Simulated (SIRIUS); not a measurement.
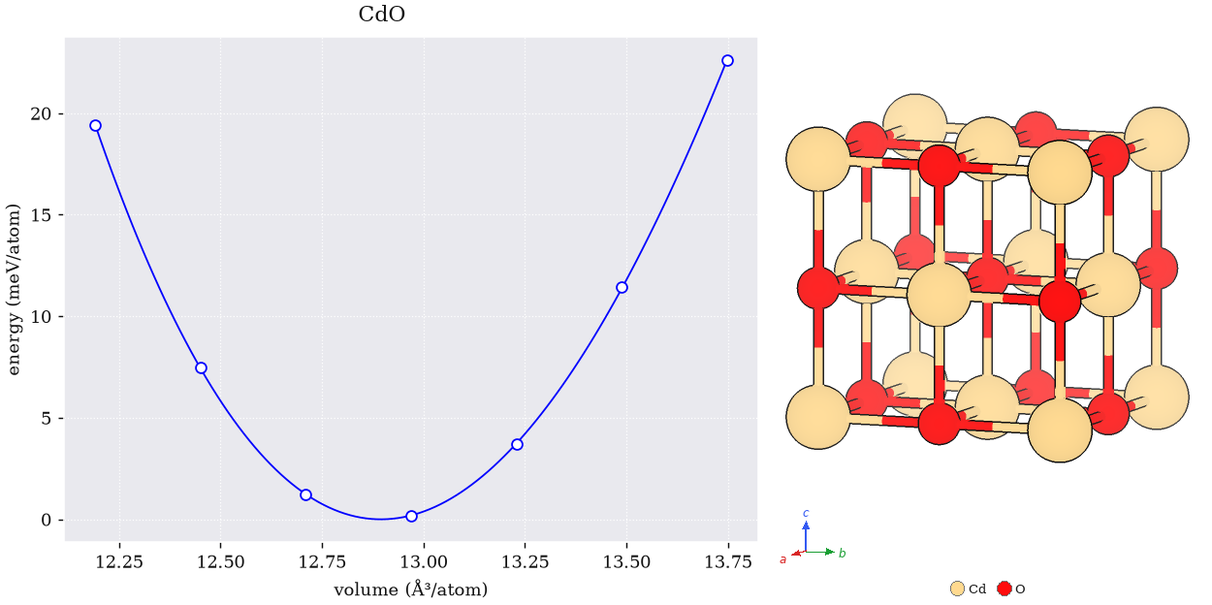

The picture above shows the energy against volume for CdO, space group Fm-3m (No. 225). The conventional cell is drawn beside the plot.

Starting cell:
```xyz
2
Lattice="0.0000 2.3495 2.3495 2.3495 0.0000 2.3495 2.3495 2.3495 0.0000" Properties=species:S:1:pos:R:3 pbc="T T T"
Cd    0.0000    0.0000    0.0000
O     2.3495    2.3495    2.3495
```

How it was computed, with SIRIUS 7.12.0: all-electron LAPW DFT, no spin polarisation; energies at scaled volumes of the given cell, shape and fractions fixed, counted from the fit's minimum, third-order Birch-Murnaghan fit. Level: PBEsol.

- k mesh: 10×10×10
- occupations: Fermi–Dirac
- smearing width: 0.05 eV
- potentials: all electron FP LAPW
- program settings: basis apw+lo standard, gk cutoff 4.5 1/bohr, pw cutoff 23 1/bohr

This calculation gives: equilibrium volume 12.89 Å³/atom and bulk modulus 146 GPa.

Now Cd is replaced by Mg on all its sites, which gives MgO in the same structure. The second calculation uses k mesh 11×11×11. Predict the effect.

The equilibrium volume falls from 12.89 to 9.35 Å³/atom (−27 %) and the bulk modulus rises from 146 to 158 GPa (+8.2 %).

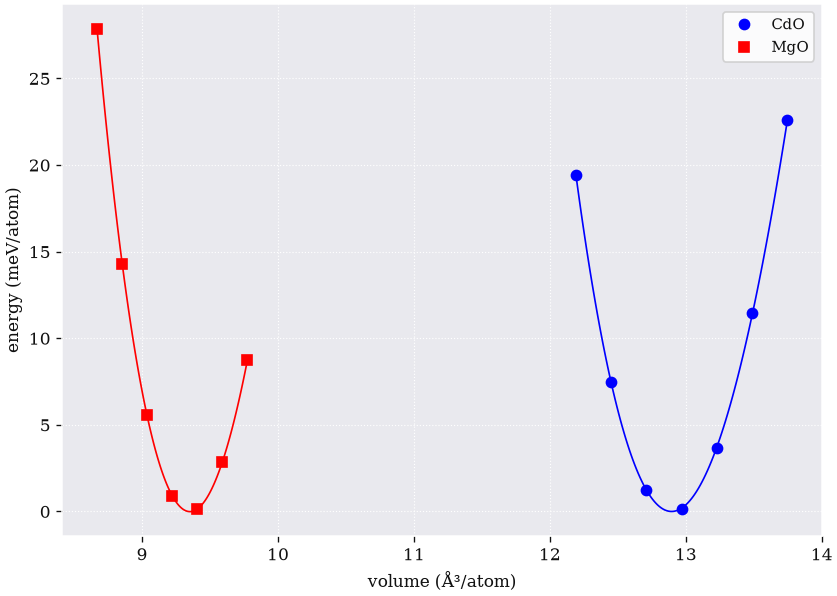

The two results together.

V0 and the bulk modulus come from third-order Birch–Murnaghan fits.

Two timed runs behind this (PBEsol equation of state; inputs of 2 atoms) took 6.7 min of wall time each, on one thread of Arm Neoverse V1 or Intel Xeon 6975P-C (Granite Rapids). The hosts were shared, so the times are rough.
